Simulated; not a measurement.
# Calculations on Ti

### Relaxation

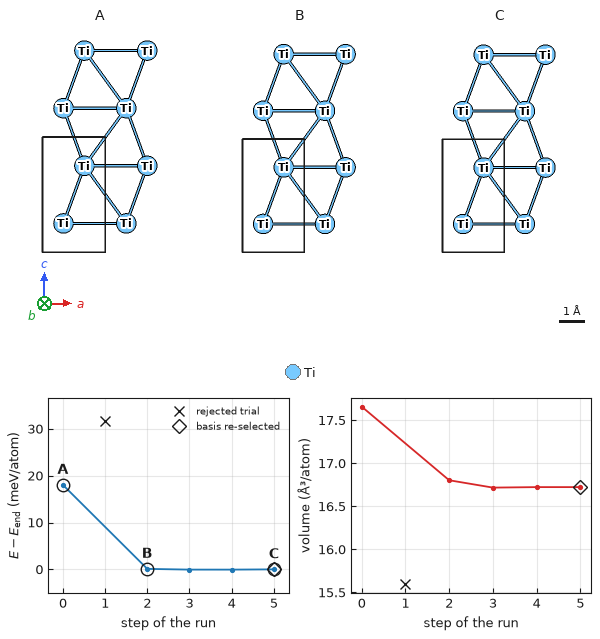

Frames of a relaxation of a crystal of Ti (set up in P6_3/mmc), marked on the history of the run. A ball-and-stick model of the cell of the calculation, repeated 2 × 1 × 2 with one cell outlined, seen along the b axis.

Computed with DFT PBEsol, scalar-relativistic, plane waves, PAW. (plane-wave cutoff 420 eV; k-point mesh 18 × 18 × 10; occupations gaussian; smearing width 0.1 eV; no spin polarisation; cell and atoms relaxed; force threshold 0.005 eV/Å; at most 80 steps)

> Describe the path.

The atoms keep their places relative to the cell (all moves are under 0.005 Å). The drawn cell changes as follows: a = b 2.950 → 2.900 Å (−1.7 %), c 4.686 → 4.591 Å (−2.0 %); the volume changes by −5.3 %. Near-neighbour distances that change, for instance: Ti–Ti 2.897 → 2.841 Å, Ti–Ti 2.950 → 2.900 Å. The space group stays P6_3/mmc (No. 194). The energy falls by 18.0 meV per atom in 3 accepted moves (5 points after the start). All forces vanish by symmetry, so only the cell relaxes. The pressure goes from −5.91 to 0.01 GPa. The line search rejected the trial step at point 1 of the run, counted from 0. The SCF was repeated once at an unchanged geometry on a basis and grid sized afresh for the cell, which shifted the energy by 0.1 meV per atom at most. Energy changes below include the shifts from bases selected anew. From step 0 to 2: volume −4.8 %, energy −17.9 meV per atom. From step 2 to 5: volume −0.5 %, energy −0.1 meV per atom.

### Relaxation

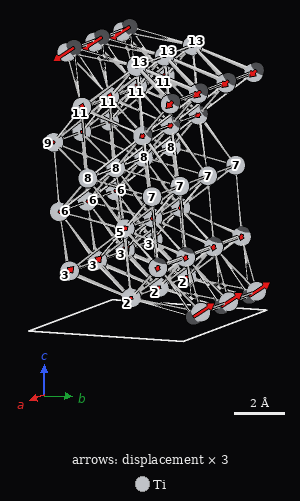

A relaxation of a slab of composition Ti (cut from the P6_3/mmc phase). The starting structure is drawn faded, the final one solid; red arrows show the displacements, magnified 3 times.

The picture is a ball-and-stick view of the 3 × 1 repeat of the cell, outlined in the plane, without the vacuum, seen slightly off an axis.

Case: (1 0 2) slab, atoms relaxed. The slab is the (1 0 2) face of Ti.

Theory: DFT PBEsol, scalar-relativistic, plane waves, PAW.

Input
```yaml
crystal:
  lattice:
    - [2.9004352002, 0.0, 0.0]
    - [0.0, 6.8054953042, 0.0]
    - [0.0, 0.0, 25.7318055608]
  atoms:
    - { symbol: Ti, position: [0.5, 0.9770475762, 0.2914680815] }
    - { symbol: Ti, position: [0.5, 0.5678666067, 0.3134188098] }
    - { symbol: Ti, position: [0.0, 0.2495046676, 0.3573202663] }
    - { symbol: Ti, position: [0.0, 0.8403236981, 0.3792709945] }
    - { symbol: Ti, position: [0.5, 0.521961759, 0.4231724511] }
    - { symbol: Ti, position: [0.5, 0.1127807895, 0.4451231793] }
    - { symbol: Ti, position: [0.0, 0.7944188504, 0.4890246359] }
    - { symbol: Ti, position: [0.0, 0.3852378809, 0.5109753641] }
    - { symbol: Ti, position: [0.5, 0.0668759419, 0.5548768207] }
    - { symbol: Ti, position: [0.5, 0.6576949723, 0.5768275489] }
    - { symbol: Ti, position: [0.0, 0.3393330333, 0.6207290055] }
    - { symbol: Ti, position: [0.0, 0.9301520638, 0.6426797337] }
    - { symbol: Ti, position: [0.5, 0.6117901247, 0.6865811902] }
    - { symbol: Ti, position: [0.5, 0.2026091552, 0.7085319185] }
basis:
  ecutwfc: 420
kpoints:
  mp_grid: { grid: [12, 5, 1] }
hamiltonian:
  xc: pbesol
scf:
  occupations: { method: gaussian, width: 0.1 }
output:
  forces: true
  eigenvalues: true
  write_density: true
  write_potential: true
  elf: true
  volumetric_format: npy
relax:
  adjacent_minimum: "off"
  f_tol: 0.02
  max_steps: 60
efield:
  axis: 3
  dipole_correction: true
  ramp_width: 0.04
```

Command:
```bash
dft run input.yaml --threads 2 --pin off --max-ram 5120MiB --backend cpu --events-out ev --progress --plain --runs-dir out
```

### What did the optimiser do to the structure, and how much energy did it gain?

Over 4 accepted moves (5 points after the start) the energy falls by 0.319 eV per cell of the calculation. Largest force component: 0.79 eV/Å at the start, 0.02 eV/Å at the end. The line search rejected the trial step at point 3 of the run, counted from 0. The largest moves relative to the structure's centre, 0.39 Å, are those of Ti1 and Ti14. Ti14 goes at 56° to the normal (−c side). The cell doesn't change. Some distances before and after: Ti13–Ti14 2.841 → 3.096 Å, Ti12–Ti14 2.900 → 2.702 Å, Ti11–Ti13 2.900 → 2.781 Å, Ti11–Ti12 2.841 → 2.939 Å. Cost: 8.8 min on 2 threads of Arm Neoverse V2, on a shared host, peak memory 1.4 GiB.

### A change

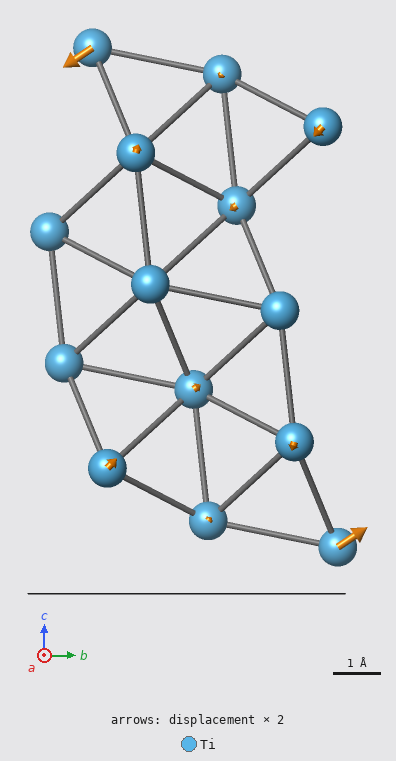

A (1 0 2) slab of Ti as cut from the relaxed bulk. The orange arrows show how the atoms are displaced, magnified 2 times. The picture is a ball-and-stick view of the 2 × 1 repeat of the cell, outlined in the plane, without the vacuum, seen along the a axis.

Computed with an electronic-structure code, DFT PBEsol, scalar-relativistic, plane waves, PAW. (plane-wave cutoff 420 eV; occupations gaussian; smearing width 0.1 eV; no spin polarisation) The k-mesh is chosen for each cell (12×5×20, 12×5×1).

> What was done to the structure, and with what result?

The atoms of the slab are relaxed at the bulk's in-plane cell. The surface energy (mean of the two faces) falls from 2.31 to 2.18 J/m². The top spacing, between the Ti and Ti planes, goes from 0.56 to 0.39 Å (−30.4 %), the bottom one (Ti to Ti) from 0.56 to 0.39 Å (−30.4 %). The lattice vectors keep their values. The largest moves relative to the structure's centre, 0.39 Å, are those of Ti atoms. Near-neighbour distances before and after: Ti–Ti 2.841 → 2.746 to 3.096 Å, Ti–Ti 2.900 → 2.702 to 2.947 Å.
